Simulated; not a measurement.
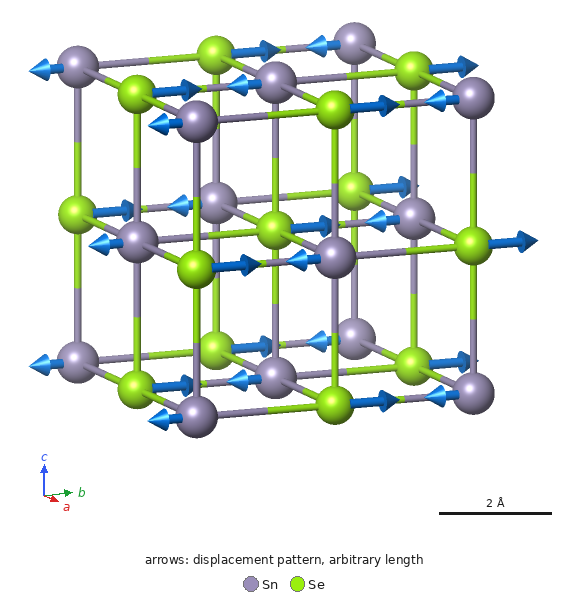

One vibrational mode of crystalline SnSe relaxed at 30 GPa at the zone centre. The blue arrows are the displacements of the atoms (eigenvector over the root of the mass), of arbitrary overall length and sign. Style: ball-and-stick. Shown: the conventional cell (4 times the calculation's cell), slightly off an axis. Lengths and directions refer to the drawn axes.

All numbers below come from an electronic-structure code, DFT PBEsol, scalar-relativistic, plane waves, PAW.

Input file:
```yaml
crystal:
  lattice:
    - [0.0, 2.7001021016, 2.7001021016]
    - [2.7001021016, 0.0, 2.7001021016]
    - [2.7001021016, 2.7001021016, 0.0]
  atoms:
    - { symbol: Sn, position: [0.0, 0.0, 0.0] }
    - { symbol: Se, position: [0.5, 0.5, 0.5] }
basis:
  ecutwfc: 420
kpoints:
  mp_grid: { grid: [12, 12, 12] }
hamiltonian:
  xc: pbesol
scf:
  occupations: { method: gaussian, width: 0.01 }
output:
  eigenvalues: true
phonons:
  method: dfpt
  eigenvectors: true
```

Launched with:
```bash
dft run input.yaml --threads 1 --pin off --max-ram 3072MiB --backend cpu --events-out ev --progress --plain --runs-dir out
```

Q: What mode is this, and where does it lie in the spectrum?

A: This is the T₁u mode (triply degenerate; one member of the set is drawn) at 169 cm⁻¹, the only optical level, infrared-active by symmetry. The Se sublattice moves against the Sn sublattice, along b; it stretches short Se–Sn bonds (2.70 Å); the kinetic energy is shared as Se 60 %, Sn 40 %. In this calculation the crystal has no gap, so free carriers would screen its infrared response.

Run time: the PBEsol phonon run behind this took 42 s on one thread of Intel Xeon Platinum 8259CL (Skylake/Cascade Lake), with a peak memory of 0.76 GiB. The host was shared, so the time is rough. The program was a development build.
